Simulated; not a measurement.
## What a change does: geometry relaxation on SrTiO3

System: SrTiO3 (P4/mmm, 5 atoms in the cell).
Method of the first run: DFT r2SCAN, scalar-relativistic, plane waves, PAW, no spin polarisation.

The structure derives from a Materials Project entry. Text and figures count atoms from 1; the logs count them from 0 in places.

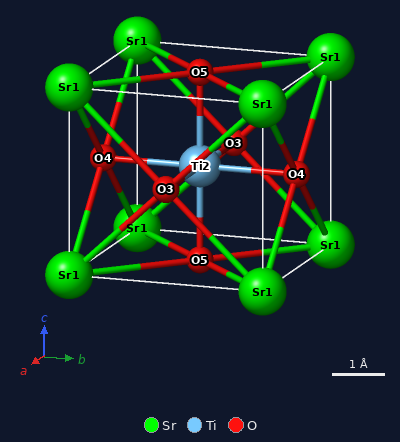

Figure 1. The structure as given in the input (ball-and-stick view of the cell of the calculation, seen slightly off an axis; atoms are numbered from 1 in the order of the input).

**Input file, the first run**
```yaml
crystal:
  lattice:
    - [4.0127279012, 0.0, 0.0]
    - [0.0, 4.0127279012, 0.0]
    - [0.0, 0.0, 3.7843728174]
  atoms:
    - { symbol: Sr, position: [0.0, 0.0, 0.0] }
    - { symbol: Ti, position: [0.5, 0.5, 0.5] }
    - { symbol: O, position: [0.0, 0.5, 0.5] }
    - { symbol: O, position: [0.5, 0.0, 0.5] }
    - { symbol: O, position: [0.5, 0.5, 0.0] }
basis:
  ecutwfc: 500
kpoints:
  mp_grid: { grid: [9, 9, 9] }
hamiltonian:
  xc: r2scan
scf:
  occupations: { method: gaussian, width: 0.02 }
output:
  forces: true
  stress: true
  eigenvalues: true
relax:
  adjacent_minimum: "off"
  f_tol: 0.01
  max_steps: 50
  cell: { fix: [a, b, gamma], stress_tol: 0.1 }
```

Command:
```bash
dft run input.yaml --threads 8 --pin off --max-ram 20480MiB --backend cpu --events-out ev --progress --plain --runs-dir out
```

Hardware: 8 threads of Intel Xeon (Sapphire Rapids), 176 GiB of memory available, shared host.

**Output, shortened to warnings, some set-up lines, iterations and results (the first run)**
```
Basis set: ecut = 500 eV, 1557 PW (Γ), exchange–correlation on 120×120×120 points (64 copies of the dense FFT grid, shifted against one another)
Symmetry: 16 space group operations
k-points: 75 of 729
Initial density: superposition of atomic densities (neutral atoms: chi_scale 0, normalization atom), corrected by the library's trained network
[...]
SCF iter   1: F=—  HF=-7774.508109 eV  |F-HF|=—  |Δ(HF+E_count)|=         —  Δρ=2.04e-2  dr2=3.11e-1  dr2_τ=2.44e-1  ethr=1.77e-3  ⟨swp⟩=7.5  Hψ=10187  notcnv=0
SCF iter   2: F=—  HF=-7774.607112 eV  |F-HF|=—  |Δ(HF+E_count)|=   9.90e-2  Δρ=9.43e-3  dr2=2.56e-2  dr2_τ=1.50e-2  ethr=7.77e-4  ⟨swp⟩=3.3  Hψ=4312  notcnv=0  defer=75
SCF iter   3: F=—  HF=-7774.604346 eV  |F-HF|=—  |Δ(HF+E_count)|=   2.77e-3  Δρ=3.48e-3  dr2=4.01e-3  dr2_τ=3.87e-4  ethr=6.40e-5  ⟨swp⟩=2.0  Hψ=3030  notcnv=0  defer=75
SCF iter   4: F=—  HF=-7774.604218 eV  |F-HF|=—  |Δ(HF+E_count)|=   1.28e-4  Δρ=1.21e-3  dr2=5.18e-4  dr2_τ=1.01e-4  ethr=1.00e-5  ⟨swp⟩=2.1  Hψ=2791  notcnv=0  defer=75
SCF iter   5: F=—  HF=-7774.604162 eV  |F-HF|=—  |Δ(HF+E_count)|=   5.66e-5  Δρ=2.39e-4  dr2=2.53e-5  dr2_τ=2.19e-6  ethr=1.30e-6  ⟨swp⟩=2.5  Hψ=2775  notcnv=0  defer=75
[... 30 lines ...]
SCF iter   4: F=—  HF=-7774.624865 eV  |F-HF|=—  |Δ(HF+E_count)|=   1.96e-8  Δρ=1.48e-6  dr2=1.10e-9  dr2_τ=2.49e-10  ethr=1.89e-11  ⟨swp⟩=2.0  Hψ=3008  notcnv=0
SCF iter   5: F=—  HF=-7774.624865 eV  |F-HF|=—  |Δ(HF+E_count)|=  3.86e-10  Δρ=7.86e-7  dr2=4.08e-10  dr2_τ=8.16e-11  ethr=1.00e-12  ⟨swp⟩=5.7  Hψ=7692  notcnv=0
SCF iter   6: F=-7774.624865 eV  HF=-7774.624865 eV  |F-HF|=2.27e-11  |Δ(HF+E_count)|=  2.25e-10  Δρ=2.59e-7  dr2=4.41e-11  dr2_τ=5.05e-12  ethr=1.00e-12  ⟨swp⟩=5.0  Hψ=6960  …
SCF 5 converged in 6 iterations: F = -7774.624865 eV  dr2 = 4.41e-11
relax step   5: F+E_penalty+E_count = -7774.62486540 eV  Δ(F+E_penalty+E_count) = -4.381e-4 eV  max|allowed force component| = 8.500e-30 eV/Å  Δτ_max = 0.0000 Å  P = -6.189 …
basis re-selected at this cell: Δ(F+E_penalty+E_count) = -4.381e-4 eV, ΔP = -0.005 GPa vs the last step (what re-selecting the basis moved, of the pressure what is left beyond the Pulay correction that the steps carried, after the strain that the cell walked since its last selection, with what the …
SCF converged after 6 iterations
Free energy (F): -7774.624865 eV
Harris-Foulkes:  -7774.624865 eV  (|F-HF|=2.27e-11)
Internal energy: -7774.624865 eV  (E = F + TS)
E sigma→0 (E₀):  -7774.624865 eV
Fermi energy:    10.165508 eV
--- Per-component energies (eV) ---
  E_band       = -263.433161
  E_kinetic    = 1047.435957
  E_local      = -2434.062324  (includes V_loc(G=0)·N_el)
  E_nonlocal   = 344.119809
  E_hartree    = 849.766199
  E_xc         = -480.452683
  E_vxc        = -632.812761  (∫ρ·V_xc dr)
  E_paw        = -4248.743206  (= ΣΔE_a)
  E_vpaw       = -326.830900  (= ΣTr[D̂ρ^β])
  E_aug_tail   = 0.003192  (compensation charges beyond the density's cutoff)
  E_vtau       = 39.181625  (kinetic-family band-sum trace: ∫τ·v_τ [+ j·A + Jᵃ·Aᵃ] dr)
  E_ewald      = -2852.196494
  E_core_change = -0.495316  (= ΣΔE_core)
  E_smearing   = -0.000000  (= −TS)
  E_closure    = 0.000000  (closes the sum)
  Σ components = -7774.624865   (vs F -7774.624865, Δ=0.00e0)
--- Forces (eV/Å), atoms counted from 1 ---
  atom   1  Sr     0.00000000     0.00000000     0.00000000
  atom   2  Ti     0.00000000    -0.00000000     0.00000000
  atom   3  O     -0.00000000    -0.00000000     0.00000000
  atom   4  O     -0.00000000    -0.00000000     0.00000000
  atom   5  O     -0.00000000     0.00000000     0.00000000
  max |Σ_I F_I| component: 4.83e-30 eV/Å
--- Stress (GPa, compression-positive) ---
       -9.283160       0.000000       0.000000
        0.000000      -9.283160       0.000000
        0.000000       0.000000      -0.000712
  P = ⅓ Tr σ = -6.1890 GPa (-61.890 kbar)
--- Relaxed structure (4 steps of the walk, 4 accepted, 1 SCFs on fresh bases) ---
  F+E_penalty+E_count = -7774.62486540 eV   max|allowed force component| = 8.500e-30 eV/Å   (the final SCF, on the basis selected at the relaxed cell)
  cell:  # Å, volume = 61.9579 Å³
    - [4.0127279012, 4.86939853603212e-112, 2.258500850453189e-33]
    - [4.86939853603212e-112, 4.0127279012, -6.382719794759012e-34]
[...]
```

The input of the second run differs as follows (lines with − go, lines with + come):
```diff
-  mp_grid: { grid: [9, 9, 9] }
+  mp_grid: { grid: [14, 14, 14] }
```

How does the second run compare with the first run?

The energy doesn't change within 0.01 meV per atom. The gap on the mesh goes from 2.17 to 2.12 eV. The number of SCF iterations is the same. The irreducible k-points go from 75 to 288. On the same kind of shared host the second run took about 2.8 times as long.

**Output, shortened to warnings, some set-up lines, iterations and results (the second run)**
```
Basis set: ecut = 500 eV, 1557 PW (Γ), exchange–correlation on 120×120×120 points (64 copies of the dense FFT grid, shifted against one another)
Symmetry: 16 space group operations
k-points: 288 of 2744
Initial density: superposition of atomic densities (neutral atoms: chi_scale 0, normalization atom), corrected by the library's trained network
[...]
SCF iter   1: F=—  HF=-7774.508175 eV  |F-HF|=—  |Δ(HF+E_count)|=         —  Δρ=2.04e-2  dr2=3.11e-1  dr2_τ=2.44e-1  ethr=1.77e-3  ⟨swp⟩=7.6  Hψ=39013  notcnv=0
SCF iter   2: F=—  HF=-7774.607126 eV  |F-HF|=—  |Δ(HF+E_count)|=   9.90e-2  Δρ=9.43e-3  dr2=2.56e-2  dr2_τ=1.50e-2  ethr=7.77e-4  ⟨swp⟩=3.3  Hψ=16591  notcnv=0  defer=288
SCF iter   3: F=—  HF=-7774.604366 eV  |F-HF|=—  |Δ(HF+E_count)|=   2.76e-3  Δρ=3.48e-3  dr2=4.02e-3  dr2_τ=3.87e-4  ethr=6.40e-5  ⟨swp⟩=2.1  Hψ=11570  notcnv=0  defer=288
SCF iter   4: F=—  HF=-7774.604235 eV  |F-HF|=—  |Δ(HF+E_count)|=   1.31e-4  Δρ=1.21e-3  dr2=5.20e-4  dr2_τ=1.01e-4  ethr=1.00e-5  ⟨swp⟩=2.1  Hψ=10691  notcnv=0  defer=288
SCF iter   5: F=—  HF=-7774.604178 eV  |F-HF|=—  |Δ(HF+E_count)|=   5.69e-5  Δρ=2.38e-4  dr2=2.51e-5  dr2_τ=2.18e-6  ethr=1.30e-6  ⟨swp⟩=2.6  Hψ=10733  notcnv=0  defer=288
[... 30 lines ...]
SCF iter   4: F=—  HF=-7774.624870 eV  |F-HF|=—  |Δ(HF+E_count)|=   1.87e-8  Δρ=1.51e-6  dr2=1.10e-9  dr2_τ=2.61e-10  ethr=1.86e-11  ⟨swp⟩=2.0  Hψ=12206  notcnv=0
SCF iter   5: F=—  HF=-7774.624870 eV  |F-HF|=—  |Δ(HF+E_count)|=  4.93e-10  Δρ=8.07e-7  dr2=4.48e-10  dr2_τ=7.80e-11  ethr=1.00e-12  ⟨swp⟩=5.7  Hψ=29475  notcnv=0
SCF iter   6: F=-7774.624870 eV  HF=-7774.624870 eV  |F-HF|=4.46e-11  |Δ(HF+E_count)|=  1.66e-10  Δρ=3.06e-7  dr2=6.92e-11  dr2_τ=7.13e-12  ethr=1.00e-12  ⟨swp⟩=5.0  Hψ=26615 …
SCF 5 converged in 6 iterations: F = -7774.624870 eV  dr2 = 6.92e-11
relax step   5: F+E_penalty+E_count = -7774.62486983 eV  Δ(F+E_penalty+E_count) = -4.292e-4 eV  max|allowed force component| = 6.409e-30 eV/Å  Δτ_max = 0.0000 Å  P = -6.189 …
basis re-selected at this cell: Δ(F+E_penalty+E_count) = -4.292e-4 eV, ΔP = -0.005 GPa vs the last step (what re-selecting the basis moved, of the pressure what is left beyond the Pulay correction that the steps carried, after the strain that the cell walked since its last selection, with what the …
SCF converged after 6 iterations
Free energy (F): -7774.624870 eV
Harris-Foulkes:  -7774.624870 eV  (|F-HF|=4.46e-11)
Internal energy: -7774.624870 eV  (E = F + TS)
E sigma→0 (E₀):  -7774.624870 eV
Fermi energy:    10.191081 eV
--- Per-component energies (eV) ---
  E_band       = -263.432730
  E_kinetic    = 1047.435927
  E_local      = -2434.061826  (includes V_loc(G=0)·N_el)
  E_nonlocal   = 344.119936
  E_hartree    = 849.766139
  E_xc         = -480.452675
  E_vxc        = -632.812755  (∫ρ·V_xc dr)
  E_paw        = -4248.743251  (= ΣΔE_a)
  E_vpaw       = -326.830967  (= ΣTr[D̂ρ^β])
  E_aug_tail   = 0.003192  (compensation charges beyond the density's cutoff)
  E_vtau       = 39.181626  (kinetic-family band-sum trace: ∫τ·v_τ [+ j·A + Jᵃ·Aᵃ] dr)
  E_ewald      = -2852.196995
  E_core_change = -0.495316  (= ΣΔE_core)
  E_smearing   = -0.000000  (= −TS)
  E_closure    = 0.000000  (closes the sum)
  Σ components = -7774.624870   (vs F -7774.624870, Δ=0.00e0)
--- Forces (eV/Å), atoms counted from 1 ---
  atom   1  Sr     0.00000000    -0.00000000     0.00000000
  atom   2  Ti     0.00000000    -0.00000000     0.00000000
  atom   3  O     -0.00000000     0.00000000     0.00000000
  atom   4  O      0.00000000     0.00000000     0.00000000
  atom   5  O     -0.00000000     0.00000000     0.00000000
  max |Σ_I F_I| component: 7.40e-30 eV/Å
--- Stress (GPa, compression-positive) ---
       -9.283009      -0.000000      -0.000000
       -0.000000      -9.283009       0.000000
       -0.000000       0.000000      -0.000543
  P = ⅓ Tr σ = -6.1889 GPa (-61.889 kbar)
--- Relaxed structure (4 steps of the walk, 4 accepted, 1 SCFs on fresh bases) ---
  F+E_penalty+E_count = -7774.62486983 eV   max|allowed force component| = 6.409e-30 eV/Å   (the final SCF, on the basis selected at the relaxed cell)
  cell:  # Å, volume = 61.9579 Å³
    - [4.0127279012, 3.5697172505504106e-111, -2.1995834369631058e-32]
    - [3.5697172505504106e-111, 4.0127279012, -1.9639137830027728e-34]
[...]
```

**The two runs side by side**

```csv
quantity,the first run,the second run
outcome,converged,converged
free energy per atom (eV),−1554.9250,−1554.9250
gap on the mesh (eV),2.17,2.12
pressure (GPa),−6.19,−6.19
largest force (eV/Å),0.000,0.000
SCF iterations,30,30
irreducible k-points,75,288
wall time (shared host),12 s,35 s
```
